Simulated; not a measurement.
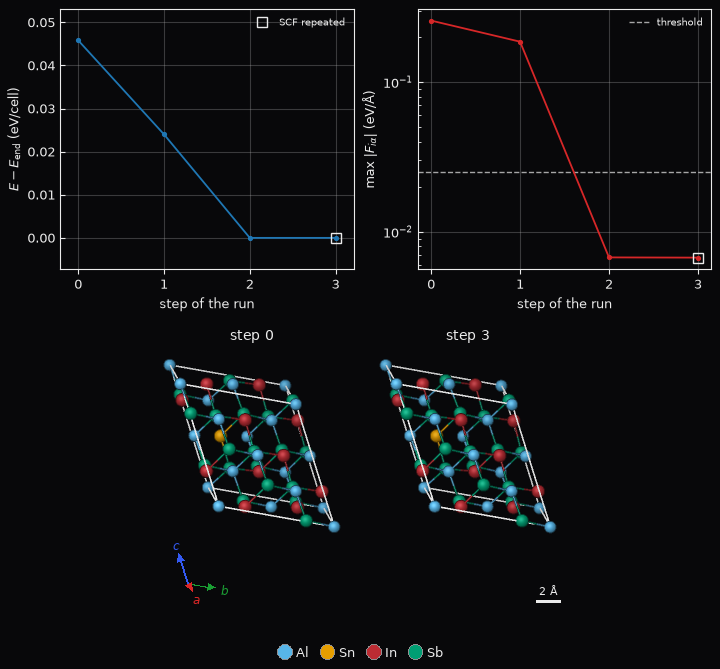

First and last geometry of a relaxation of a defect cell of composition Al8In7SnSb16 (cell charge −1), with the history of the run. A ball-and-stick model of the cell of the calculation, seen from a free direction.

Case: Sn on a In site (c), charge -1, atoms relaxed at the host's cell.

Level of theory: DFT PBE, scalar-relativistic, plane waves, PAW.

Input
```yaml
crystal:
  lattice:
    - [0.0, -9.0766373443, -6.430710872]
    - [9.0766373443, 0.0, 6.430710872]
    - [-9.0766373443, 0.0, 6.430710872]
  atoms:
    - { symbol: Al, position: [0.5021827821, 0.0006519713, 0.4999489783] }
    - { symbol: Al, position: [1.000702993, 0.2500510217, 0.7522338037] }
    - { symbol: Al, position: [0.5021827821, 0.2499489783, 0.2506519713] }
    - { symbol: Al, position: [0.499297007, 0.7515308107, 0.7493480287] }
    - { symbol: Al, position: [0.9978172179, -0.0022338037, -0.0015308107] }
    - { symbol: Al, position: [1.000702993, 0.5022338037, 0.5000510217] }
    - { symbol: Al, position: [0.499297007, 0.4993480287, 0.0015308107] }
    - { symbol: Al, position: [0.9978172179, 0.7484691893, 0.2477661963] }
    - { symbol: Sn, position: [0.25, 0.25, 0.5] }
    - { symbol: In, position: [0.7514733716, 0.499201907, 0.749201907] }
    - { symbol: In, position: [0.25, 0.5022714646, 0.250798093] }
    - { symbol: In, position: [0.25, 0.000798093, 0.7522714646] }
    - { symbol: In, position: [0.75, 0.25, 0.0] }
    - { symbol: In, position: [0.75, 0.75, 0.5] }
    - { symbol: In, position: [0.25, 0.75, 0.0] }
    - { symbol: In, position: [0.7485266284, -0.0022714646, 0.2477285354] }
    - { symbol: Sb, position: [0.25, 0.2409773912, 0.2362061494] }
    - { symbol: Sb, position: [0.7505484311, 0.4914263239, 0.4909420096] }
    - { symbol: Sb, position: [0.25, 0.491452793, 0.9914461] }
    - { symbol: Sb, position: [0.25, 0.9862061494, 0.4909773912] }
    - { symbol: Sb, position: [0.7505484311, 0.2409420096, 0.7414263239] }
    - { symbol: Sb, position: [0.7494515689, 0.7403935785, 0.2408778929] }
    - { symbol: Sb, position: [0.25, 0.7414461, 0.741452793] }
    - { symbol: Sb, position: [0.7494515689, 0.9908778929, 0.9903935785] }
    - { symbol: Sb, position: [0.5047712418, 0.5137938506, 0.7637938506] }
    - { symbol: Sb, position: [1.0000066929, 0.7585539, 0.0085539] }
    - { symbol: Sb, position: [0.5004843143, 0.7596064215, 0.5090579904] }
    - { symbol: Sb, position: [0.5004843143, 0.2590579904, 0.0096064215] }
    - { symbol: Sb, position: [0.9995156857, 0.5091221071, 0.2585736761] }
    - { symbol: Sb, position: [0.9995156857, 0.0085736761, 0.7591221071] }
    - { symbol: Sb, position: [0.4999933071, 0.008547207, 0.258547207] }
    - { symbol: Sb, position: [0.9952287582, 0.2590226088, 0.5090226088] }
  host:
    lattice:
      - [4.5383186722, 0.0, 0.0]
      - [0.0, 4.5383186722, 0.0]
      - [0.0, 0.0, 6.430710872]
    atoms:
      - { symbol: Al, position: [0.0, 0.0, 0.0] }
      - { symbol: In, position: [0.5, 0.5, 0.5] }
      - { symbol: Sb, position: [0.0, 0.5, 0.2323865338] }
      - { symbol: Sb, position: [0.5, 0.0, 0.7676134662] }
total_charge: -1
basis:
  ecutwfc: 420
  xc_grid: 2
kpoints:
  mp_grid: { grid: [3, 3, 3], shift: [0.0, 0.0, 0.0] }
hamiltonian:
  xc: pbe
scf:
  occupations: { method: gaussian, width: 0.02 }
output:
  forces: true
  stress: false
  eigenvalues: true
  charged_corrections:
    defect_position: [0.25, 0.25, 0.5]
    epsilon: [[18.0148, 0.0, 0.0], [0.0, 18.0148, 0.0], [0.0, 0.0, 16.9512]]
  write_density: true
  write_potential: true
  elf: true
  volumetric_format: npy
relax:
  adjacent_minimum: "off"
  f_tol: 0.025
  max_steps: 45
```

Command:
```bash
dft run input.yaml --threads 4 --pin off --max-ram 8192MiB --backend cpu --events-out ev --progress --plain --runs-dir out
```

Question: Read the history and describe the run.

Answer: It converged. Over 2 accepted moves (3 points after the start) the energy falls by 45.8 meV per cell of the calculation. The largest force component goes from 0.26 to 0.0067 eV/Å. 1 step only repeated the SCF at the same geometry. The largest moves, 0.066 Å, are those of Sb17, Sb20, Sb25 and Sb32. Sb20 goes along [0 −3 −2]. By element the largest moves are Sb 0.066 Å, In 0.035 Å, Al 0.031 Å. Sn stays in place. The cell doesn't change. Some distances before and after: Sn9–Sb17 2.903 → 2.956 Å, Al1–Sb20 2.721 → 2.690 Å, In10–Sb18 2.842 → 2.853 Å, In10–Sb25 2.857 → 2.848 Å. Among the angles between lasting bonds that change: Sn9–Sb32–In16 104.4° → 102.4°.

```tsv
step	E − E(0), meV/atom	largest force component, eV/Å	note
0	0.00	0.2581	
1	-0.68	0.1866	
2	-1.43	0.0067	
3	-1.43	0.0067	same geometry, SCF repeated
```

Limits of the set-up: the cell is charged, on a uniform background, and energies carry no finite-size correction.

Timing: the PBE relaxation behind this (32 atoms in its input) took 4 min of wall time on 4 threads of Arm Neoverse V2, with a peak memory of 4.7 GiB. The machine was shared with other jobs. The program was a development build.
